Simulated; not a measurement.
**Geometry relaxation, with input and output: Ti12H (part 2 of 2)**

The same run, continued: Ti12H (slab, 13 atoms in the cell); DFT PBE, scalar-relativistic, plane waves, PAW, PAW set soft_1, no spin polarisation; cutoff 420 eV, 5×5×1 k-mesh, Gaussian smearing of 0.1 eV. The structure derives from an entry of the Crystallography Open Database. The input holds or restrains some coordinates.

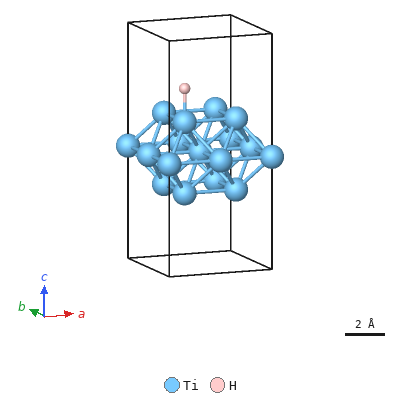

*The geometry at step 3 of the log (ball-and-stick view of the cell of the calculation, with the vacuum cut short, seen slightly off an axis).*

```
SCF converged after 3 iterations
Free energy (F): -30004.362666 eV
Harris-Foulkes:  -30004.362666 eV  (|F-HF|=1.73e-8)
Internal energy: -30004.214450 eV  (E = F + TS)
E sigma→0 (E₀):  -30004.288558 eV
Entropy (-TS):   -0.148215 eV (-11.401 meV/atom)
Fermi energy:    1.540479 eV
Dipole field:    D = -0.034046 V/Å  (p = -0.122832 e·Å, saw-weighted, corrected)
Work function:   Φ+ = 4.4677 eV   Φ− = 3.8104 eV
Levels:          The Fermi level and band energies are counted from a zero that moves with the ramp; work functions are not
--- Per-component energies (eV) ---
  E_band       = -3570.802732
  E_kinetic    = 3385.634335
  E_local      = -101387.513758  (includes V_loc(G=0)·N_el)
  E_nonlocal   = 732.195729
  E_hartree    = 48771.431057
  E_xc         = -1395.149732
  E_vxc        = -1746.456483  (∫ρ·V_xc dr)
  E_paw        = -12509.967706  (= ΣΔE_a)
  E_vpaw       = -2093.213367  (= ΣTr[D̂ρ^β])
  E_aug_tail   = -0.001822  (compensation charges beyond the density's cutoff)
  E_efield     = 0.002091  (sawtooth field / dipole correction)
  E_vefield    = -4.308644  (∫n·V_field dr)
  E_ewald      = 32399.155356
  E_smearing   = -0.148215  (= −TS)
  E_closure    = -0.000000  (closes the sum)
  Σ components = -30004.362666   (vs F -30004.362666, Δ=0.00e0)
--- Forces (eV/Å), atoms counted from 1 ---
  atom   1  Ti     0.00000000     0.00000000    -0.08945883
  atom   2  Ti    -0.00000000     0.00000000    -0.00148508
  atom   3  Ti     0.00000000     0.00000000    -0.00148508
  atom   4  Ti    -0.00000000     0.00000000     0.03802427
  atom   5  Ti    -0.12830993    -0.12830993    -0.04648774
  atom   6  Ti    -0.12830993     0.12830993    -0.04648774
  atom   7  Ti     0.12830993    -0.12830993    -0.04648774
  atom   8  Ti     0.12830993     0.12830993    -0.04648774
  atom   9  Ti     0.00000000     0.00000000     0.06006991
  atom  10  Ti    -0.00000000     0.00000000     0.18100501
  atom  11  Ti     0.00000000     0.00000000     0.18100501
  atom  12  Ti    -0.00000000     0.00000000    -0.18446206
  atom  13  H      0.00000000     0.00000000     0.00257062
  max |Σ_I F_I| component: 1.67e-4 eV/Å
--- Band table (eV; the first three rows and the last of 6) ---
  k-point 0: bands = ["-55.2667", "-55.2347", "-55.2098", "-55.1986", "-55.1640", "-55.1567", "-55.1201", "-55.0067", "-54.7889", "-54.7661", "-54.7661", "-54.7250", "-31.7533", "-31.7452", "-31.7173", "-31.7173", "-31.6833", "-31.6620", "-31.6620", "-31.6156", "-31.6103", "-31.6103", "-31.5787", "-31.5773", "-31.5616", "-31.5616", "-31.5047", "-31.3125", "-31.3004", "-31.3004", "-31.2521", "-31.2521", "-31.2128", "-31.2128", "-31.2045", "-31.2045", "-31.1279", "-31.1279", "-31.1189", "-31.0708", "-30.9789", "-30.9256", "-30.9104", "-30.9104", "-30.8846", "-30.8764", "-30.8687", "-30.8687", "-3.7847", "-2.1742", "-1.1116", "-0.8817", "-0.8570", "-0.8570", "-0.6065", "-0.5734", "-0.4730", "-0.3440", "-0.0687", "0.0102", "0.1703", "0.2018", "0.2045", "0.2045", "0.9357", "1.2603", "1.2603", "1.4006", "1.4006", "1.5041", "1.5041", "1.5423", "1.5502", "1.5758", "2.2958", "2.3055", "2.3801", "2.3844", "2.3844", "2.4085", "2.4085", "2.4172", "2.4344", "2.4994", "2.4994", "2.6403", "2.6403"]
  k-point 1: bands = ["-55.2630", "-55.2354", "-55.2053", "-55.2008", "-55.1665", "-55.1552", "-55.1239", "-55.0075", "-54.7866", "-54.7682", "-54.7622", "-54.7290", "-31.7416", "-31.7352", "-31.7055", "-31.6895", "-31.6782", "-31.6533", "-31.6417", "-31.6162", "-31.6117", "-31.5804", "-31.5776", "-31.5759", "-31.5733", "-31.5321", "-31.5084", "-31.3367", "-31.3200", "-31.2957", "-31.2939", "-31.2499", "-31.2499", "-31.2403", "-31.2150", "-31.2094", "-31.1195", "-31.1102", "-31.1032", "-31.0618", "-30.9706", "-30.9172", "-30.9155", "-30.9096", "-30.9090", "-30.8946", "-30.8784", "-30.8694", "-3.5777", "-2.0059", "-1.2978", "-0.9714", "-0.8001", "-0.6931", "-0.5441", "-0.4759", "-0.4117", "-0.2442", "0.0245", "0.0526", "0.2461", "0.2552", "0.2645", "0.3365", "0.9887", "1.0845", "1.1414", "1.2132", "1.2565", "1.3742", "1.4488", "1.5038", "1.5700", "1.6875", "1.9428", "2.0481", "2.2487", "2.3691", "2.4296", "2.4684", "2.4786", "2.4947", "2.5195", "2.5633", "2.5879", "2.6658", "2.7566"]
  k-point 2: bands = ["-55.2549", "-55.2384", "-55.2046", "-55.1934", "-55.1781", "-55.1464", "-55.1337", "-55.0088", "-54.7809", "-54.7737", "-54.7520", "-54.7393", "-31.7162", "-31.7114", "-31.6791", "-31.6769", "-31.6505", "-31.6391", "-31.6376", "-31.6173", "-31.6051", "-31.5991", "-31.5534", "-31.5438", "-31.5015", "-31.4987", "-31.4499", "-31.4219", "-31.4025", "-31.3632", "-31.3196", "-31.2910", "-31.2865", "-31.2453", "-31.2229", "-31.2158", "-31.1006", "-31.0846", "-31.0565", "-31.0352", "-30.9791", "-30.9685", "-30.9504", "-30.9299", "-30.9074", "-30.8966", "-30.8753", "-30.8715", "-2.9958", "-2.1597", "-1.5696", "-1.0168", "-0.5884", "-0.4175", "-0.3304", "-0.2616", "-0.2002", "-0.0431", "0.0585", "0.2039", "0.2754", "0.3072", "0.5204", "0.6316", "0.7144", "0.8072", "0.8357", "0.8825", "1.1423", "1.2899", "1.4522", "1.5100", "1.5819", "1.6141", "1.6703", "1.7420", "2.1027", "2.4530", "2.5049", "2.5440", "2.6260", "2.6370", "2.6905", "2.7294", "2.7853", "2.7997", "2.8897"]
  k-point 5: bands = ["-55.2424", "-55.2370", "-55.2164", "-55.1778", "-55.1664", "-55.1596", "-55.1483", "-55.0109", "-54.7709", "-54.7624", "-54.7614", "-54.7512", "-31.6911", "-31.6908", "-31.6729", "-31.6211", "-31.6126", "-31.6088", "-31.5823", "-31.5476", "-31.5471", "-31.5333", "-31.5317", "-31.4998", "-31.4968", "-31.4720", "-31.4630", "-31.4290", "-31.4270", "-31.3843", "-31.3751", "-31.3682", "-31.3586", "-31.3277", "-31.3238", "-31.3015", "-31.0436", "-31.0434", "-31.0382", "-31.0217", "-30.9753", "-30.9695", "-30.9652", "-30.9624", "-30.9249", "-30.9102", "-30.9095", "-30.8954", "-2.2822", "-1.6332", "-1.4913", "-1.1189", "-0.8779", "-0.4752", "-0.1423", "0.0049", "0.0845", "0.2706", "0.3759", "0.3789", "0.3932", "0.6743", "0.7321", "0.7557", "0.7915", "0.9797", "1.0650", "1.0737", "1.0967", "1.1624", "1.2589", "1.3659", "1.3730", "1.3997", "1.4675", "1.5915", "1.9143", "2.1711", "2.2238", "2.2428", "2.3366", "2.4356", "2.4936", "2.5015", "2.5266", "2.5451", "2.5654"]
--- Relaxed structure (5 steps of the walk, 5 accepted, 0 SCFs on fresh bases) ---
  F+E_penalty+E_count = -30004.36266585 eV   max|allowed force component| = 2.571e-3 eV/Å
  atoms:
    - { symbol: Ti, position: [0.25, 0.25, 0.2071896621] }
    - { symbol: Ti, position: [0.25, 0.7499999999999999, 0.2071896621] }
    - { symbol: Ti, position: [0.7499999999999999, 0.25, 0.2071896621] }
    - { symbol: Ti, position: [0.7499999999999999, 0.7499999999999999, 0.2071896621] }
    - { symbol: Ti, position: [0.0, 0.0, 0.3057583574] }
    - { symbol: Ti, position: [0.0, 0.5, 0.3057583574] }
    - { symbol: Ti, position: [0.5, 0.0, 0.3057583574] }
    - { symbol: Ti, position: [0.5, 0.5, 0.3057583574] }
    - { symbol: Ti, position: [0.25, 0.25, 0.4043297214] }
    - { symbol: Ti, position: [0.25, 0.7499999999999999, 0.4043297214] }
    - { symbol: Ti, position: [0.7499999999999999, 0.25, 0.4043297214] }
    - { symbol: Ti, position: [0.7499999999999999, 0.7499999999999999, 0.4043297214] }
    - { symbol: H, position: [0.25, 0.25, 0.4982894975355975] }
```

**Trajectory as extended XYZ (Å, eV, eV/Å), 5 frames, from step=1 to step=5**
```
13
Lattice="5.8151 0.0000 0.0000 0.0000 5.8151 0.0000 0.0000 0.0000 19.3060" Properties=species:S:1:pos:R:3:forces:R:3 step=1 energy=-30004.32722
Ti    1.4538    1.4538    4.0000    0.0000   0.0000  -0.0793
Ti    1.4538    4.3613    4.0000    0.0000   0.0000   0.0004
Ti    4.3613    1.4538    4.0000    0.0000   0.0000   0.0004
Ti    4.3613    4.3613    4.0000    0.0000   0.0000   0.0351
Ti    0.0000    0.0000    5.9030   -0.1198  -0.1198  -0.0441
Ti    0.0000    2.9075    5.9030   -0.1198   0.1198  -0.0441
Ti    2.9075    0.0000    5.9030    0.1198  -0.1198  -0.0441
Ti    2.9075    2.9075    5.9030    0.1198   0.1198  -0.0441
Ti    1.4538    1.4538    7.8060    0.0000   0.0000   0.6132
Ti    1.4538    4.3613    7.8060    0.0000   0.0000   0.2031
Ti    4.3613    1.4538    7.8060    0.0000   0.0000   0.2031
Ti    4.3613    4.3613    7.8060    0.0000   0.0000  -0.1706
H     1.4538    1.4538    9.7260    0.0000   0.0000  -0.6294
13
Lattice="5.8151 0.0000 0.0000 0.0000 5.8151 0.0000 0.0000 0.0000 19.3060" Properties=species:S:1:pos:R:3:forces:R:3 step=2 energy=-30004.33053
Ti    1.4538    1.4538    4.0000    0.0000   0.0000  -0.0991
Ti    1.4538    4.3613    4.0000    0.0000   0.0000  -0.0027
Ti    4.3613    1.4538    4.0000    0.0000   0.0000  -0.0027
Ti    4.3613    4.3613    4.0000    0.0000   0.0000   0.0418
Ti    0.0000    0.0000    5.9030   -0.1360  -0.1360  -0.0477
Ti    0.0000    2.9075    5.9030   -0.1360   0.1360  -0.0477
Ti    2.9075    0.0000    5.9030    0.1360  -0.1360  -0.0477
Ti    2.9075    2.9075    5.9030    0.1360   0.1360  -0.0477
Ti    1.4538    1.4538    7.8060    0.0000   0.0000  -0.6287
Ti    1.4538    4.3613    7.8060    0.0000   0.0000   0.1594
Ti    4.3613    1.4538    7.8060    0.0000   0.0000   0.1594
Ti    4.3613    4.3613    7.8060    0.0000   0.0000  -0.1956
H     1.4538    1.4538    9.5310    0.0000   0.0000   0.7597
13
Lattice="5.8151 0.0000 0.0000 0.0000 5.8151 0.0000 0.0000 0.0000 19.3060" Properties=species:S:1:pos:R:3:forces:R:3 step=3 energy=-30004.36172
Ti    1.4538    1.4538    4.0000    0.0000   0.0000  -0.0903
Ti    1.4538    4.3613    4.0000    0.0000   0.0000  -0.0012
Ti    4.3613    1.4538    4.0000    0.0000   0.0000  -0.0012
Ti    4.3613    4.3613    4.0000    0.0000   0.0000   0.0390
Ti    0.0000    0.0000    5.9030   -0.1297  -0.1297  -0.0474
Ti    0.0000    2.9075    5.9030   -0.1297   0.1297  -0.0474
Ti    2.9075    0.0000    5.9030    0.1297  -0.1297  -0.0474
Ti    2.9075    2.9075    5.9030    0.1297   0.1297  -0.0474
Ti    1.4538    1.4538    7.8060    0.0000   0.0000  -0.0445
Ti    1.4538    4.3613    7.8060    0.0000   0.0000   0.1762
Ti    4.3613    1.4538    7.8060    0.0000   0.0000   0.1762
Ti    4.3613    4.3613    7.8060    0.0000   0.0000  -0.1879
H     1.4538    1.4538    9.6045    0.0000   0.0000   0.1191
13
Lattice="5.8151 0.0000 0.0000 0.0000 5.8151 0.0000 0.0000 0.0000 19.3060" Properties=species:S:1:pos:R:3:forces:R:3 step=4 energy=-30004.36267
Ti    1.4538    1.4538    4.0000    0.0000   0.0000  -0.0894
Ti    1.4538    4.3613    4.0000    0.0000   0.0000  -0.0015
Ti    4.3613    1.4538    4.0000    0.0000   0.0000  -0.0015
Ti    4.3613    4.3613    4.0000    0.0000   0.0000   0.0380
Ti    0.0000    0.0000    5.9030   -0.1283  -0.1283  -0.0466
Ti    0.0000    2.9075    5.9030   -0.1283   0.1283  -0.0466
Ti    2.9075    0.0000    5.9030    0.1283  -0.1283  -0.0466
Ti    2.9075    2.9075    5.9030    0.1283   0.1283  -0.0466
Ti    1.4538    1.4538    7.8060    0.0000   0.0000   0.0600
Ti    1.4538    4.3613    7.8060    0.0000   0.0000   0.1810
Ti    4.3613    1.4538    7.8060    0.0000   0.0000   0.1810
Ti    4.3613    4.3613    7.8060    0.0000   0.0000  -0.1845
H     1.4538    1.4538    9.6200    0.0000   0.0000   0.0027
13
Lattice="5.8151 0.0000 0.0000 0.0000 5.8151 0.0000 0.0000 0.0000 19.3060" Properties=species:S:1:pos:R:3:forces:R:3 step=5 energy=-30004.36267
Ti    1.4538    1.4538    4.0000    0.0000   0.0000  -0.0895
Ti    1.4538    4.3613    4.0000    0.0000   0.0000  -0.0015
Ti    4.3613    1.4538    4.0000    0.0000   0.0000  -0.0015
Ti    4.3613    4.3613    4.0000    0.0000   0.0000   0.0380
Ti    0.0000    0.0000    5.9030   -0.1283  -0.1283  -0.0465
Ti    0.0000    2.9075    5.9030   -0.1283   0.1283  -0.0465
Ti    2.9075    0.0000    5.9030    0.1283  -0.1283  -0.0465
Ti    2.9075    2.9075    5.9030    0.1283   0.1283  -0.0465
Ti    1.4538    1.4538    7.8060    0.0000   0.0000   0.0601
Ti    1.4538    4.3613    7.8060    0.0000   0.0000   0.1810
Ti    4.3613    1.4538    7.8060    0.0000   0.0000   0.1810
Ti    4.3613    4.3613    7.8060    0.0000   0.0000  -0.1845
H     1.4538    1.4538    9.6200    0.0000   0.0000   0.0026
```

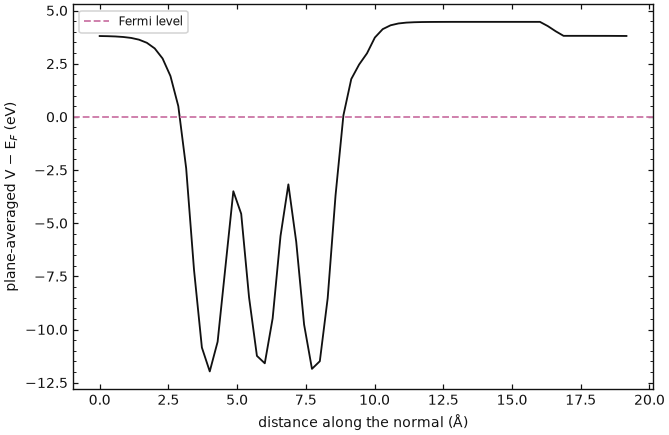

*Plane average of the electrostatic potential energy of an electron across the cell, from the Fermi level.*

The vacuum level lies 4.47 eV above the Fermi level on the upper side and 3.81 eV on the lower.

The run was set up as follows.

**Input**
```yaml
crystal:
  lattice:
    - [5.8150893847, 0.0, 0.0]
    - [0.0, 5.8150893847, 0.0]
    - [0.0, 0.0, 19.3059825436]
  atoms:
    - { symbol: Ti, position: [0.25, 0.25, 0.2071896621] }
    - { symbol: Ti, position: [0.25, 0.75, 0.2071896621] }
    - { symbol: Ti, position: [0.75, 0.25, 0.2071896621] }
    - { symbol: Ti, position: [0.75, 0.75, 0.2071896621] }
    - { symbol: Ti, position: [0.0, 0.0, 0.3057583574] }
    - { symbol: Ti, position: [0.0, 0.5, 0.3057583574] }
    - { symbol: Ti, position: [0.5, 0.0, 0.3057583574] }
    - { symbol: Ti, position: [0.5, 0.5, 0.3057583574] }
    - { symbol: Ti, position: [0.25, 0.25, 0.4043297214] }
    - { symbol: Ti, position: [0.25, 0.75, 0.4043297214] }
    - { symbol: Ti, position: [0.75, 0.25, 0.4043297214] }
    - { symbol: Ti, position: [0.75, 0.75, 0.4043297214] }
    - { symbol: H, position: [0.25, 0.25, 0.5037807592] }
basis:
  ecutwfc: 420
kpoints:
  mp_grid: { grid: [5, 5, 1] }
hamiltonian:
  xc: pbe
  pseudopotentials: { kind: paw, paw: { folder: soft_1 } }
scf:
  occupations: { method: gaussian, width: 0.1 }
output:
  forces: true
  eigenvalues: true
relax:
  adjacent_minimum: "off"
  f_tol: 0.025
  max_steps: 16
  constraints:
    - { sites: [0, 1, 2, 3, 4, 5, 6, 7, 8, 9, 10, 11] }
    - { sites: [12], fix: xy }
efield:
  axis: 3
  dipole_correction: true
  ramp_width: 0.04
```

Command:
```bash
dft run input.yaml --threads 4 --pin off --max-ram 12288MiB --backend cpu --events-out ev --progress --plain --runs-dir out
```

**Results in brief**

| quantity | value |
| --- | --- |
| outcome | converged under the restraints of the input |
| electrons treated | 145 |
| free energy | −30004.3627 eV |
| work function, top face | 4.47 eV |
| work function, bottom face | 3.81 eV |
| Fermi energy | 1.540 eV |
| gap on the k-point mesh | none (metallic) |
| final volume | 652.84 Å³ |
| work function (upper face) | 4.47 eV |
| largest force (length of the vector) at the end, held atoms and coordinates included | 0.187 eV/Å |
| hardware | 4 threads of Arm Neoverse V1, 24 GiB of memory available, shared host |
| wall time | 52 s (CPU time 3.4 min) |
| peak memory | 1.4 GiB |

Notes on the run: the density in the vacuum is higher than it should be, so vacuum levels may be off.
